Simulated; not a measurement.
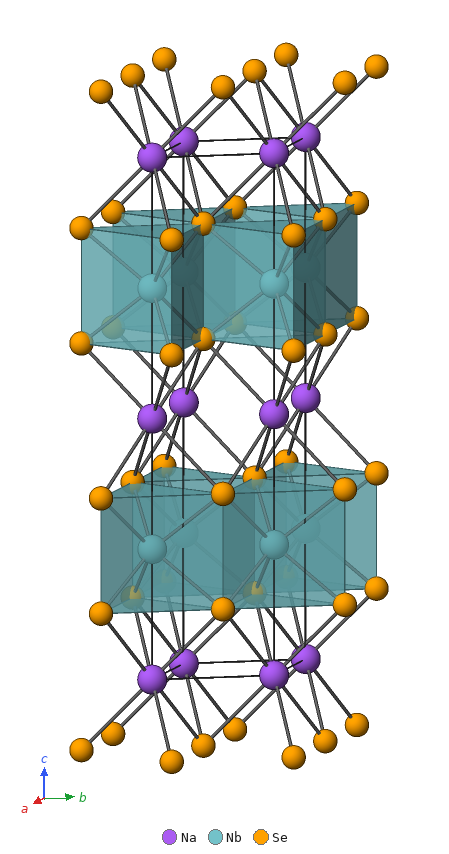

An orthographic polyhedral view of the structure, slightly off an axis. The wireframe shows the conventional unit cell. Some atoms of the next cells are drawn as well.

NaNbSe2, space group P6_3/mmc (No. 194), a = 3.566 Å, b = 3.566 Å, c = 14.840 Å, α = 90.00°, β = 90.00°, γ = 120.00°. The structure was taken from a structure listed in the Materials Project. Earlier steps of the study, as a rule a relaxation of our own, may have changed the cell and positions, so they can lie some per cent off the listed ones. It was the input of a calculation with the program.

This one geometry was computed with an electronic-structure code (DFT, plane waves, PAW) at five levels of theory: HSE06, r2SCAN, PBE, PBE0 and PBE with spin-orbit coupling. It was relaxed beforehand with r2SCAN.

### Which level gives the highest pressure at this volume, and what does that say about its equilibrium volume?

Highest: PBE (1.0 GPa) and PBE with spin-orbit coupling (1.0 GPa), which points to the largest equilibrium volume. Lowest, with the smallest volume: HSE06 (-1.6 GPa) and PBE0 (-1.7 GPa). Levels within 0.5 GPa of each other can't be told apart.

### How does the band gap change with the level of theory?

PBE with spin-orbit coupling: a gap of 0.51 eV, indirect; PBE: a gap of 0.53 eV, indirect; r2SCAN: a gap of 0.70 eV, indirect; HSE06: a gap of 0.98 eV, indirect; PBE0: a gap of 1.61 eV, indirect.

### Collect the results in a table.

| level | cutoff (eV) | k-mesh of the run's cell | gap (eV) | pressure (GPa) |
| --- | --- | --- | --- | --- |
| HSE06 | 420 | 6×6×2 | 0.98 | -1.6 |
| r2SCAN | 500 | 12×12×2 | 0.70 | 0.0 |
| PBE | 420 | 12×12×2 | 0.53 | 1.0 |
| PBE0 | 420 | 6×6×2 | 1.61 | -1.7 |
| PBE with spin-orbit coupling | 420 | 12×12×2 | 0.51 | 1.0 |

Gaps are taken on the k-mesh, the band path or extra points of each run.

Run times: 5 timed runs behind this (inputs of 8 atoms) needed 8.4 s to 2.7 min of wall time each (median 62 s), on 4 threads of Arm Neoverse V2. For example: PBE band structure, 8.4 s; r2SCAN single point, 11 s; HSE06 single point, 2.7 min; PBE0 single point, 2.7 min. Launch command: `dft run input.yaml --threads 4 --pin off --max-ram 5529MiB --backend cpu --events-out ev --progress --plain --runs-dir out`. The times give a sense of scale, and aren't a controlled comparison. The hosts were shared with other jobs. The program was a development build.
